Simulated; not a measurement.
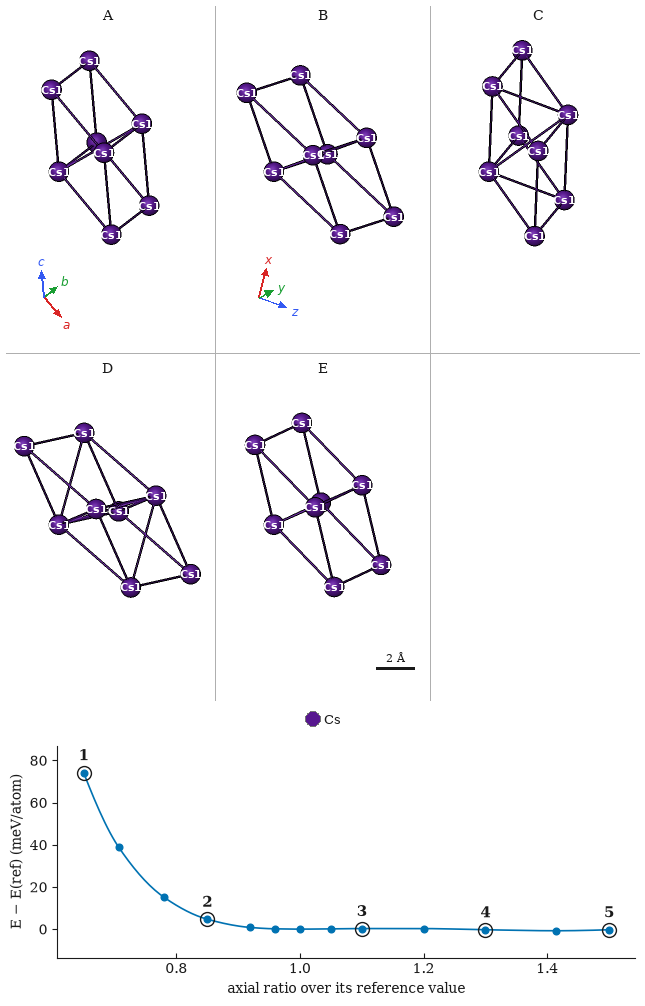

A crystal of Cs (Im-3m): the ratio of the cell's length along z to its lengths across, counted as 1 for the reference, is changed at fixed volume (a tetragonal or Bain path), with the atoms kept at their fractional coordinates. x, y and z are the Cartesian axes of the input. The frames are shuffled; the numbered points of the plot belong to them. The picture is a ball-and-stick view of the cell of the calculation, seen slightly off an axis.

Theory: DFT PBE, scalar-relativistic, plane waves, PAW. Set-up: plane-wave cutoff 420 eV; k-point mesh 12 × 12 × 12; occupations gaussian; smearing width 0.15 eV; no spin polarisation. Energies (free energies at the smearing named) are counted from the cell as listed in its source, which wasn't relaxed.

### Match the frames to the points.

Point 1 is frame C (the relative ratio 0.65, 74.2 meV/atom); 2 is frame A (the relative ratio 0.85, 4.7 meV/atom); 3 is frame E (the relative ratio 1.10, 0.3 meV/atom); 4 is frame B (the relative ratio 1.30, −0.3 meV/atom); 5 is frame D (the relative ratio 1.50, −0.3 meV/atom). The lowest computed point lies at the relative ratio 1.414 (−0.8 meV/atom). The end points stand at 74.2 meV/atom (0.65) and −0.3 meV/atom (1.50). The distortion takes the space group from Im-3m to I4/mmm. At the relative ratio 1.50 the cell of the drawing goes a 5.235 → 5.443 Å, b 5.235 → 5.443 Å, c 5.235 → 5.443 Å, α 109.5° → 122.0°, β 109.5° → 122.0°, γ 109.5° → 86.6°.

Run times: 13 of the runs behind this (PBE single point) needed 5.8 to 13 s of wall time each (median 9.4 s), on one thread of Arm Neoverse V1. Launch command: `dft run input.yaml --threads 1 --pin off --max-ram 2560MiB --backend cpu --events-out ev --progress --plain --runs-dir out`. The hosts were shared with other jobs. The program was a development build.
